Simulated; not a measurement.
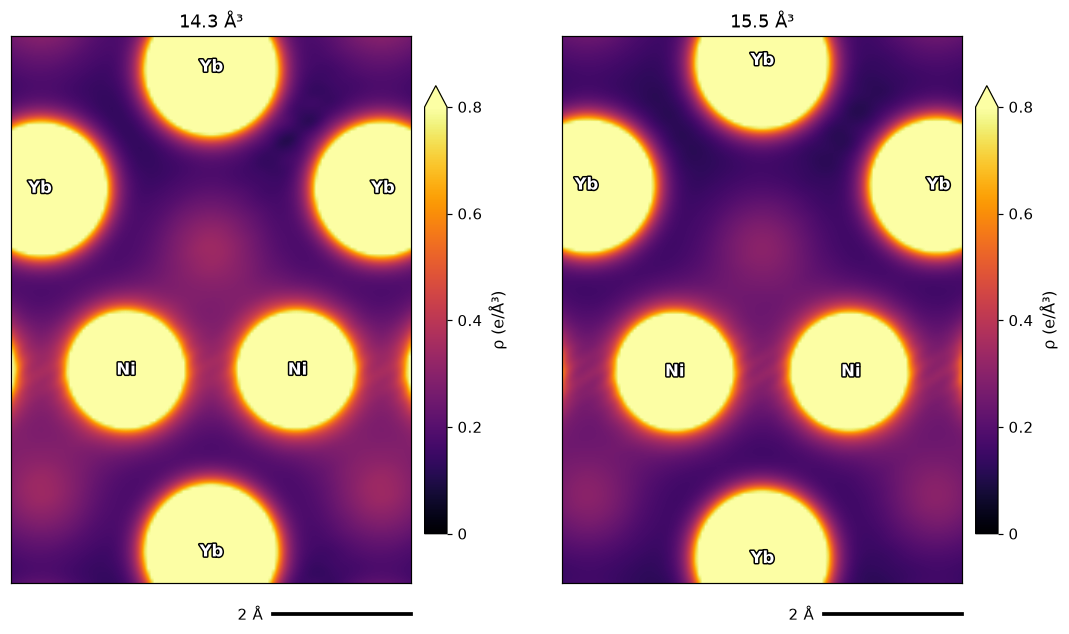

YbNi₂. The valence electron density of cells scaled evenly to different volumes (given per atom above each panel), on the (011̄) plane of each (indices in the axes of the cell below), at one length scale and on one colour scale.

No Hubbard U on the f states and no spin–orbit coupling; the program warned that a starting moment wasn't kept; spin-polarised.

Computed with Kohn-Sham DFT of a periodic cell, PBEsol, built-in PAW.

In a PAW calculation such maps are meaningful between the atoms, not at the nuclei.

The largest cell:

```cif
data_structure
_symmetry_space_group_name_H-M 'P 1'
_symmetry_Int_Tables_number 1
_cell_length_a 5.0858
_cell_length_b 5.0858
_cell_length_c 5.0858
_cell_angle_alpha 60.000
_cell_angle_beta 60.000
_cell_angle_gamma 60.000
_cell_volume 93.02
loop_
_atom_site_label
_atom_site_type_symbol
_atom_site_fract_x
_atom_site_fract_y
_atom_site_fract_z
_atom_site_occupancy
Yb1 Yb 0.75000 0.75000 0.75000 1
Yb2 Yb 0.50000 0.50000 0.50000 1
Ni1 Ni 0.12500 0.62500 0.12500 1
Ni2 Ni 0.12500 0.12500 0.62500 1
Ni3 Ni 0.62500 0.12500 0.12500 1
Ni4 Ni 0.12500 0.12500 0.12500 1
```

| volume (Å³/atom) | Ni–Ni contact in the plane (Å) | ρ at its midpoint (e/Å³) | pressure (GPa) | 
| --- | --- | --- | --- |
| 14.31 | 2.476 | 0.343 | −0.1 | 
| 14.61 | 2.493 | ? | ? | 
| 15.50 | 2.543 | 0.313 | −8.4 | 

Q: Estimate the missing row, and compare with the calculation.

A: Over the known rows ln ρ falls by 1.37 per Å of Ni–Ni distance (the line through the two), which gives 0.335 e/Å³ at 2.493 Å; the calculation gives 0.331 e/Å³. For the pressure, a straight line in volume between the neighbouring rows gives −2.2 GPa; the calculation gives −2.5, lower because pressure rises ever faster on compression.

Cost: 3 timed runs behind this (PBEsol single point; inputs of 6 atoms) needed 14 to 15 s of wall time each, on 2 threads of Intel Xeon 6975P-C (Granite Rapids). Launch command: `dft run input.yaml --threads 2 --pin off --max-ram 5120MiB --backend cpu --events-out ev --progress --plain --runs-dir out`. The hosts were shared, and the program was a development build.
